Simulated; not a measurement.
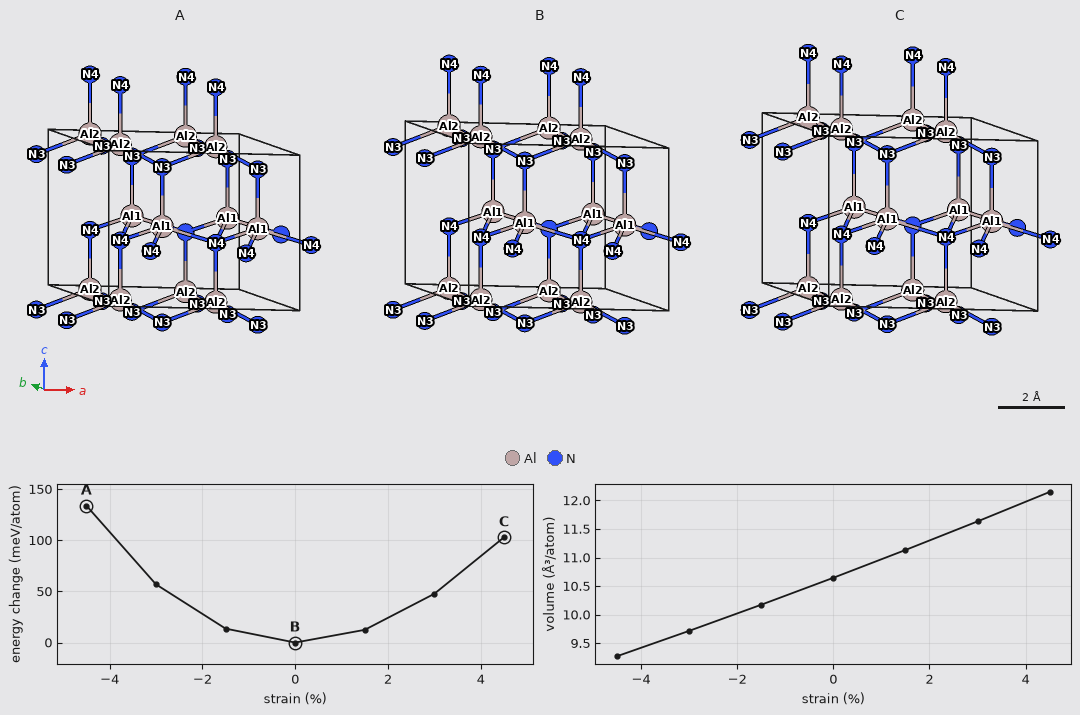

Members of a series of calculations on a crystal of AlN (set up in P6_3mc), marked on the first curve. A ball-and-stick model of the cell of the calculation, repeated to show the pattern, seen slightly off an axis.

Computed with DFT PBE, scalar-relativistic, plane waves, PAW. Set-up: plane-wave cutoff 420 eV; k-point mesh 12 × 12 × 6; occupations gaussian; smearing width 0.02 eV; no spin polarisation.

Describe the series.

Answer. Equal strain along all axes, cell held, atoms relaxed. A (strain −4.5 %): energy change 134 meV/atom, volume 9.27 Å³ per atom. B (strain 0.0 %): energy change 0.0 meV/atom, volume 10.65 Å³ per atom. C (strain 4.5 %): energy change 103 meV/atom, volume 12.15 Å³ per atom. The rest compares A with C. The drawn cell changes as follows: a = b 5.979 → 6.542 Å (+9.4 %), c 4.792 → 5.244 Å (+9.4 %); the volume changes by +31.0 %. Some distances before and after: Al–N 1.816 → 1.990 Å, Al–N 1.832 → 1.996 Å.

Wall time of the runs with 4 atoms in the input, where recorded: PBE single point, 4 s on one thread of Arm Neoverse V1; PBE relaxation (6 runs), 10 to 12 s each on one thread of Arm Neoverse V2. This isn't a like-for-like benchmark. The hosts were shared, and the program was a development build.
